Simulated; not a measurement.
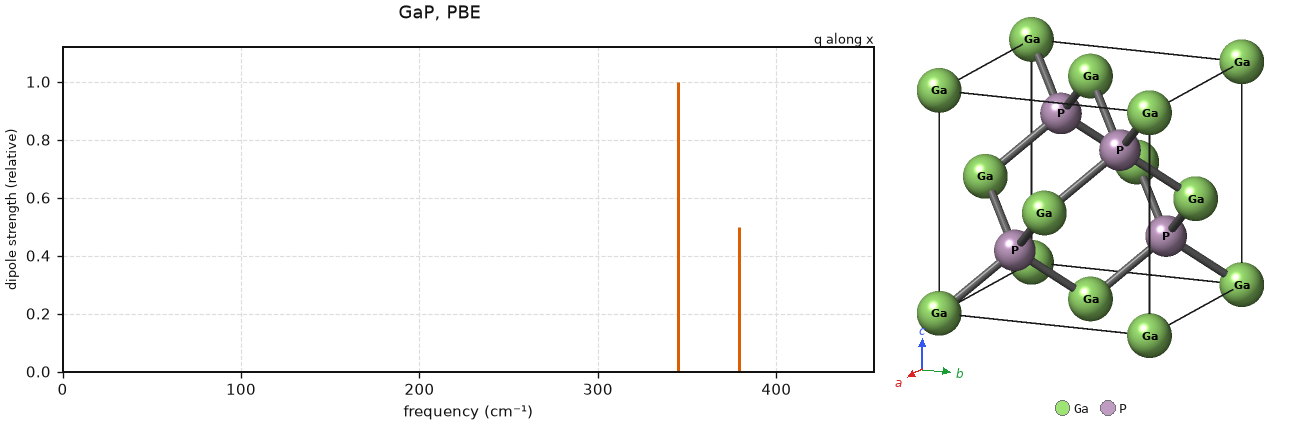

The plot gives the computed polar optical modes, transverse and longitudinal, approaching the zone centre along x for GaP, space group F-43m (No. 216). The spectrum is scaled to its strongest line. The conventional cell is drawn beside the plot.

The given structure:
```xyz
2
Lattice="0.0000 2.7530 2.7530 2.7530 0.0000 2.7530 2.7530 2.7530 0.0000" Properties=species:S:1:pos:R:3 pbc="T T T"
Ga    0.0000    0.0000    0.0000
P     1.3765    1.3765    1.3765
```

Computed with an electronic-structure code: optical phonons of an insulator on the approach to the zone centre along x, y and z with the field of polar modes, imaginary frequencies are negative; plane waves with PAW datasets. Level: PBE, no spin polarisation.

wave cutoff 420 eV; k mesh 8×8×8; occupations fixed; pressure 0 GPa.

Question: Which of the stronger lines are transverse and which longitudinal?

Answer: The transverse (TO, twofold) lines lie at 344.7 and the longitudinal (LO) ones at 379.2 cm⁻¹, the same along x, y and z by the cubic symmetry.

Limits of the calculation: response not fully shown to be converged on the k mesh.

The computed values:

```json
{"at": "x", "frequency (cm⁻¹)": "344.7", "degeneracy": "2", "dipole strength ((D/Å)²/amu)": "10.4"}
{"at": "x", "frequency (cm⁻¹)": "379.2", "degeneracy": "1", "dipole strength ((D/Å)²/amu)": "5.19"}
```

Cost: a run of the PBE phonon calculation behind this took 55 s (wall time) on one thread of Intel Xeon Platinum 8259CL (Skylake/Cascade Lake), with a peak memory of 0.6 GiB. Command: `dft run input.yaml --threads 1 --pin off --max-ram 3072MiB --backend cpu --events-out ev --progress --plain --runs-dir out`. The host was shared, so the time is rough. The program was a development build.
